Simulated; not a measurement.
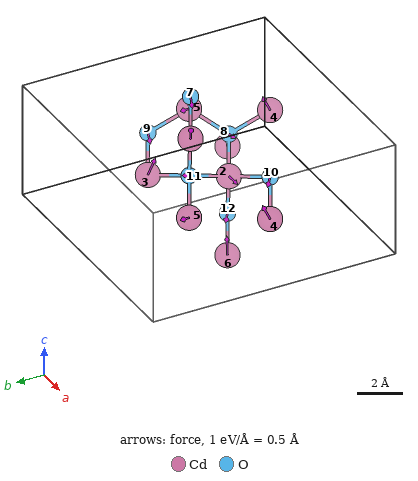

Starting geometry of a wire of composition CdO with the computed forces as purple arrows. A ball-and-stick model of the cell of the calculation, with the vacuum cut short, seen from a free direction.

Case: wire along [0 0 1], 12 atoms a period.

These are results of DFT PBE, scalar-relativistic, plane waves, PAW, not measurements.

The input:
```yaml
crystal:
  lattice:
    - [14.5, 0.0, 0.0]
    - [0.0, 14.6, 0.0]
    - [0.0, 0.0, 5.7948638562]
  atoms:
    - { symbol: Cd, position: [0.31015421, 0.4637144061, 0.4993618922], spin: 0.3 }
    - { symbol: Cd, position: [0.56328193, 0.4637144061, 0.4993618922], spin: 0.3 }
    - { symbol: Cd, position: [0.43671807, 0.6814279693, 0.4993618922], spin: 0.3 }
    - { symbol: Cd, position: [0.56328193, 0.3185720307, 0.9993618922], spin: 0.3 }
    - { symbol: Cd, position: [0.43671807, 0.5362855939, 0.9993618922], spin: 0.3 }
    - { symbol: Cd, position: [0.68984579, 0.5362855939, 0.9993618922], spin: 0.3 }
    - { symbol: O, position: [0.31015421, 0.4637144061, 0.8855381078], spin: 0.3 }
    - { symbol: O, position: [0.56328193, 0.4637144061, 0.8855381078], spin: 0.3 }
    - { symbol: O, position: [0.43671807, 0.6814279693, 0.8855381078], spin: 0.3 }
    - { symbol: O, position: [0.56328193, 0.3185720307, 0.3855381078], spin: 0.3 }
    - { symbol: O, position: [0.43671807, 0.5362855939, 0.3855381078], spin: 0.3 }
    - { symbol: O, position: [0.68984579, 0.5362855939, 0.3855381078], spin: 0.3 }
basis:
  ecutwfc: 420
kpoints:
  mp_grid: { grid: [1, 1, 6] }
hamiltonian:
  xc: pbe
scf:
  occupations: { method: gaussian, width: 0.05 }
output:
  forces: true
  stress: true
  eigenvalues: true
  populations: true
  write_density: true
  write_potential: true
  elf: true
  volumetric_format: npy
magnetization:
  spin_polarized: true
relax:
  adjacent_minimum: "off"
  f_tol: 0.02
  max_steps: 45
  cell: { fix: [a, b, alpha, beta, gamma], stress_tol: 0.03 }
```

Command:
```bash
dft run input.yaml --threads 4 --pin off --max-ram 9216MiB --backend cpu --events-out ev --progress --plain --runs-dir out
```

Q: Is this structure relaxed? If not, where do the atoms go?

A: It isn't relaxed: the largest force vector, on Cd atoms, is 1.84 eV/Å. The final displacements follow the starting forces only in part (cosine between the two patterns 0.46). Over 15 accepted moves (17 points after the start) the energy falls by 5.309 eV per cell of the calculation. Largest force component: 1.7 eV/Å at the start, 0.0084 eV/Å at the end. At 2 points the geometry stayed and the basis and grid were re-selected for the new cell (energy shift of 15.0 meV per cell of the calculation at most each time). The largest moves relative to the layer's centre, 1.62 Å, are those of Cd1, Cd3, Cd4 and Cd6. Largest moves by element: Cd 1.62 Å, O 0.78 Å. Along the periodic axis the drawn cell goes c 5.795 → 5.961 Å (+2.9 %). Some distances before and after: Cd1–O10 4.289 → 2.214 Å, Cd2–O11 2.219 → 3.232 Å, Cd1–O7 2.238 → 2.102 Å, Cd2–O8 2.238 → 2.179 Å. New near contacts form: Cd1–O10 (4.29 → 2.21 Å), Cd3–O12 (4.29 → 2.21 Å), Cd4–O7 (4.29 → 2.21 Å), Cd6–O9 (4.29 → 2.21 Å). Near contacts open: Cd2–O11 (2.22 → 3.23 Å), Cd5–O8 (2.22 → 3.23 Å). Among the angles between lasting bonds that change: Cd1–O11–Cd5 107.3° → 132.0°, O10–Cd2–O12 111.6° → 130.7°, O7–Cd1–O11 107.3° → 125.5°. The program noted that the starting moments weren't kept.

The PBE cell relaxation behind this (12 atoms in its input) took 17 min on 4 threads of Intel Xeon Platinum 8259CL (Skylake/Cascade Lake), with a peak memory of 2.9 GiB. The host was shared, and the program was a development build.
